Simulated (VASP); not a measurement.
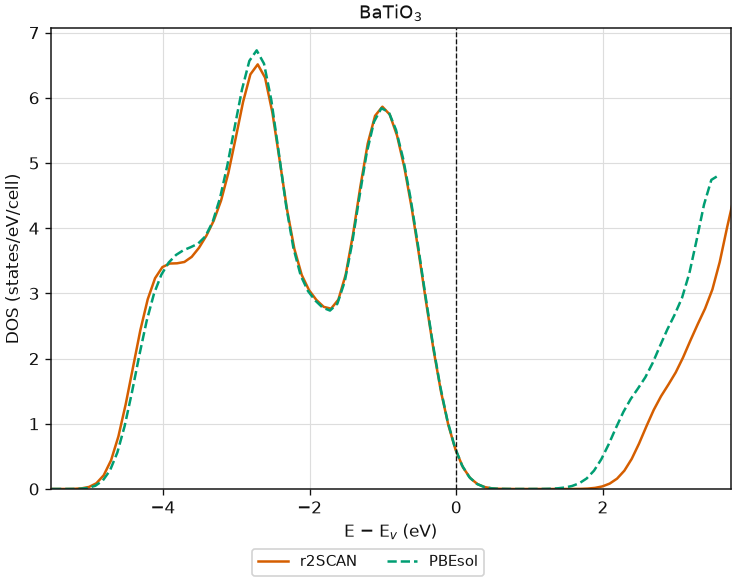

Total densities of states of BaTiO₃, space group P4mm (No. 99), 5 atoms in the cell (a = 3.967 Å, c = 4.066 Å (tetragonal axes)), by two methods on the same cell. The DOS curves are built from the levels of the k mesh with Gaussians 0.55 eV wide, which also blur the band edges; ripples of that width can come from the mesh. Each is counted from its own valence-band top.

What changes from one method to the other?

Answer. r2SCAN gives a gap of 2.21 eV and PBEsol gives a gap of 1.76 eV.

Settings. r2SCAN: VASP PAW PBE potentials, release 64 (Ba_sv, Ti_sv, O), no spin polarisation, no spin-orbit coupling, 8×8×8 k mesh, 520 eV cutoff, Gaussian smearing of 0.03 eV (VASP 6.6.1). PBEsol: VASP PAW PBE potentials, release 64 (Ba_sv, Ti_sv, O), no spin polarisation, no spin-orbit coupling, 8×8×8 k mesh, 600 eV cutoff, Gaussian smearing of 0.03 eV (VASP).

Gaps are the smallest over all k points computed. The PAW data sets were made with another functional. LDA, GGA and most meta-GGA functionals understate gaps. The cell was derived from a database entry in an earlier step, so it needn't be the measured one.

Wall time of the runs with 5 atoms in the input: PBEsol cell relaxation, 60 s; r2SCAN band structure, 5.6 min. They ran on 2 MPI ranks of AMD EPYC 9R45 (Zen 5). Launch command: `mpirun -np 2 vasp_std > vasp.out`. Each time covers all that its run computed. The hosts were shared with other jobs.
